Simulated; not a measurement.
**TaGa₃: densities and their changes**

Space group I4/mmm.

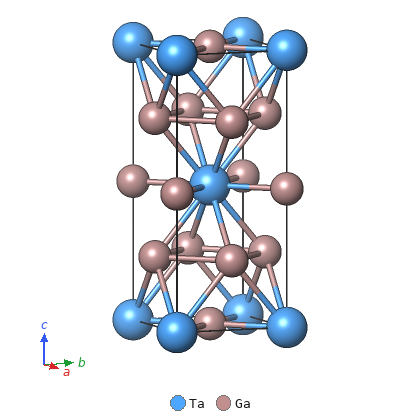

The conventional cell.

The calculation's input:

```
crystal:
  lattice:
    - [3.79, 0.0, 0.0]
    - [0.0, 3.79, 0.0]
    - [-1.895, -1.895, 4.47]
  atoms:
    - { symbol: Ta, position: [0.0, 0.0, 0.0] }
    - { symbol: Ga, position: [0.5, 0.5, 0.0] }
    - { symbol: Ga, position: [0.25, 0.75, 0.5] }
    - { symbol: Ga, position: [0.75, 0.25, 0.5] }
basis:
  ecutwfc: 420
  fft_grid_basis: typed
kpoints:
  mp_grid: { grid: [10, 10, 10] }
hamiltonian:
  xc: pbe
  pseudopotentials: { kind: paw }
scf:
  occupations: { method: gaussian, width: 0.05 }
output:
  forces: true
  stress: true
  eigenvalues: true
  bader: true
  write_density: true
  volumetric_format: npy
  elf: true
```

Command:

```sh
dft run input.yaml --threads 1 --pin off --max-ram 2560MiB --backend cpu --events-out ev --progress --plain --runs-dir out
```

The picture shows the conventional cell (a = 3.79 Å, b = 3.79 Å, c = 8.94 Å, α = 90.00°, β = 90.00°, γ = 90.00°).

Theory: DFT PBE, scalar-relativistic, plane waves, PAW.

Core electrons are frozen (PAW), so the maps are meaningful between the atoms, not at the nuclei.

## 1. Bonding charge

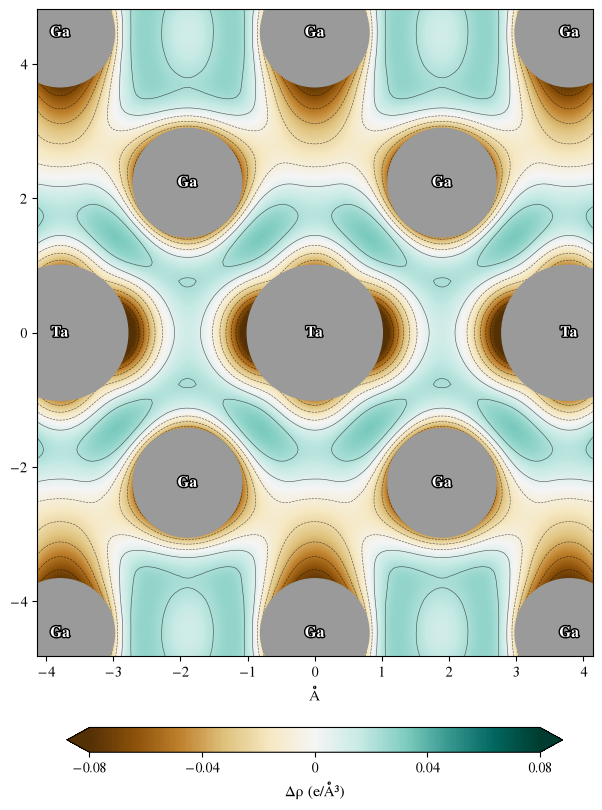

*Density of the crystal less the sum of free-atom densities: a map on the (100) plane of the conventional cell, with grey discs over the atomic cores. Cores are masked to 1.0 Å (Ta) and 0.8 Å (Ga).*

Describe the bonding charge.

Ga–Ga (2.68 Å): Δρ is +0.03 e/Å³ at the midpoint (this contact isn't in the plane drawn). Ga–Ta (2.68 Å): Δρ is +0.04 e/Å³ at the midpoint (this contact isn't in the plane drawn). Over the whole cell, outside the masked cores, the largest gain, 0.05 e/Å³, lies 1.2 Å from a gallium nucleus and 1.5 Å from a tantalum one, and the largest loss lies at the edge of the masked core of Ta. In all about 0.21 e an atom is rearranged against the free atoms. Bader charges: Ta +0.63 and Ga −0.29 to −0.17 e. Among metals such charges hang on how the charge between the atoms is shared out.

## 2. Change of volume

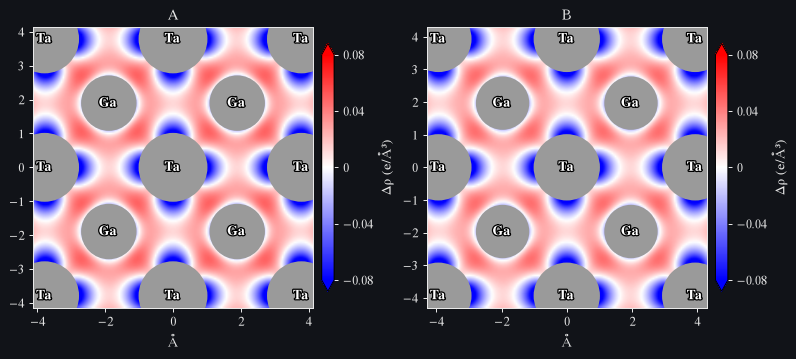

TaGa₃: deformation density on the (001) plane of the conventional cell at two volumes, with the same fractional coordinates and one colour scale. Grey discs cover the cores.

Which panel is the larger cell, by how much, and what changes?

B is the larger cell: B has 112 % of the volume of A.
- From A to B, Ga–Ta goes from 2.68 to 2.78 Å, and Δρ at its midpoint from +0.044 to +0.040 e/Å³.
- The pressure is 0 GPa in A and −11 GPa in B.
- The rearranged charge is 0.21 e an atom in A and 0.21 e in B.

## 3. Moving an atom

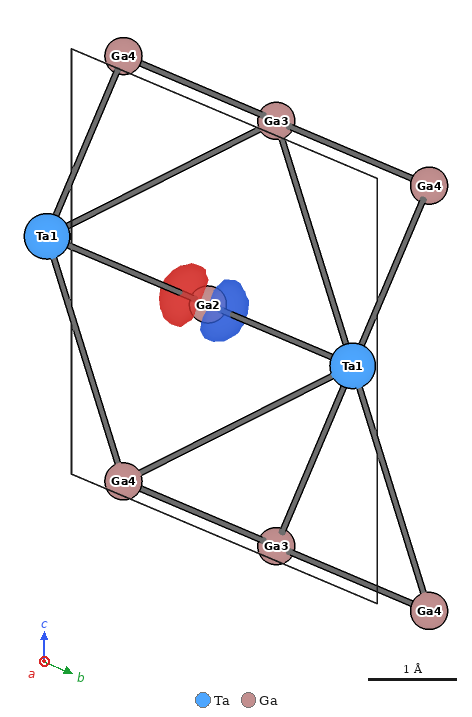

TaGa₃: one atom of the 4-atom cell (and its periodic copies) was moved a little. Density after less density before, blue at +3 and red at −3 e/Å³, seen along the a axis; cell a = 3.79 Å, b = 3.79 Å, c = 5.21 Å, α = 111.32°, β = 111.32°, γ = 90.00°. The lobes lie largely inside the PAW sphere, where the density is a smoothed one.

Which atom moved, and which way?

Ga2 moved towards the blue lobe, down and to the right in the picture. In the run the shift was 0.10 Å along [0 1 0] in the axes of the cell drawn.

How much does the computed force on the atom change?

The force on it changes by 0.97 eV/Å along the move, against it: a stiffness of about 9.7 eV/Å² for this sublattice shift.

## 4. Putting it together

The two pressures give a mean stiffness −ΔP/Δln V of about 97 GPa over this range, with the atoms held at their fractional positions.

Run times: 73 s (base cell), 68 s (scaled cell) and 2 min (moved atom), on 1 thread of Arm Neoverse N1 (shared host).
